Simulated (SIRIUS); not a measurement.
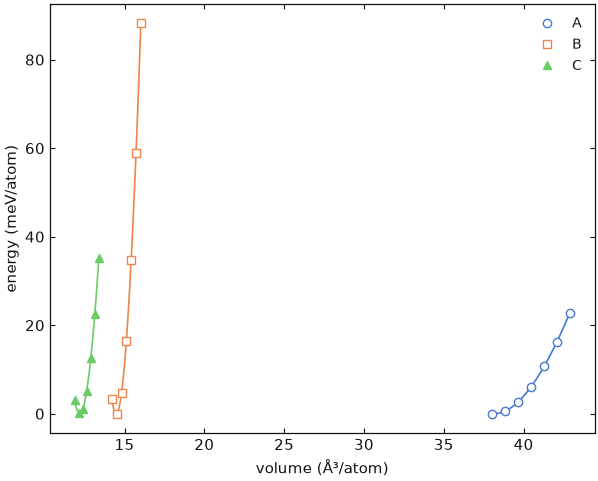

The figure shows the energy against volume, with one curve for each compound, for BAs, CsBr and TiRh (all in space group Pm-3m (No. 221)). The labels are replaced by letters.

Computed with SIRIUS 7.12.0: all-electron LAPW DFT, no spin polarisation; energies at scaled volumes of the given cell, shape and fractions fixed, counted from the fit's minimum, third-order Birch-Murnaghan fit. Level: PBEsol.

occupations Fermi–Dirac; smearing width 0.05 eV; potentials all electron FP LAPW.

Which letter stands for which compound?

Answer. A: CsBr; B: TiRh; C: BAs.

Keep in mind: the fit and the printed pressures may not fully agree, or the minimum may lie near the end of the range (CsBr).

Cost: 3 timed runs behind this (PBEsol equation of state; inputs of 2 atoms) needed 3.4 to 8.3 min of wall time each, on one thread of various AMD EPYC and Arm Neoverse processors. The hosts were shared with other jobs.
